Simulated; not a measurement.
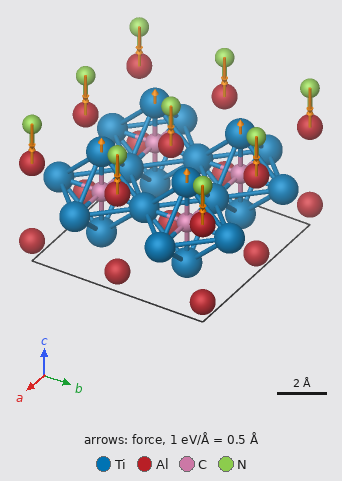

Starting geometry of a slab of composition Ti₄Al₂CN (cut from the Pm-3m phase) with the computed forces as orange arrows. The picture is a ball-and-stick view of the 2 × 2 repeat of the cell, outlined in the plane, without the vacuum, seen from a free direction.

Case: N put at a top Al site. The slab is the (1 0 0) face of Ti3AlC with N on it. 2 atoms are held fixed.

All numbers below come from DFT PBEsol, scalar-relativistic, plane waves, PAW. Set-up: plane-wave cutoff 420 eV; k-point mesh 7 × 7 × 1; occupations gaussian; smearing width 0.1 eV; no spin polarisation; dipole correction; atoms relaxed in a fixed cell; force threshold 0.03 eV/Å; at most 70 steps.

Q: What follows when this structure is relaxed?

A: It isn't relaxed: the largest force vector, on the N atom, is 2.53 eV/Å. The final displacements follow the starting forces only in part (cosine between the two patterns 0.57). The largest move is that of the N atom, 0.33 Å along the normal (−c). By element the largest moves are N 0.33 Å, Ti 0.17 Å, Al 0.15 Å, C 0.08 Å. The cell doesn't change. Among the contacts that change: Al–N 1.939 → 1.763 Å, Ti–Ti 2.898 → 3.060 Å, C–Ti 2.005 → 2.098 Å, Al–Ti 2.817 → 2.749 Å. Among the angles between lasting bonds that change: Ti–C–Ti 178.7° → 171.4°, Ti–Ti–Ti 91.2° → 85.2°, Ti–C–Ti 89.4° → 85.7°. The energy falls by 0.440 eV per cell of the calculation in 6 geometry steps. Largest force component left free by the constraints: 2.5 eV/Å at the start, 0.0023 eV/Å at the end.

Limits of the set-up: the cell has an odd number of electrons but was run without spin polarisation; the periodic images lie only 4.1 Å apart, so the values are limited by the cell's size.

The PBEsol relaxation behind this (8 atoms in its input) needed 2.7 min of wall time on one thread of Arm Neoverse V1, with a peak memory of 0.56 GiB. Launch command: `dft run input.yaml --threads 1 --pin off --max-ram 2560MiB --backend cpu --events-out ev --progress --plain --runs-dir out`. The host was shared, and the program was a development build.
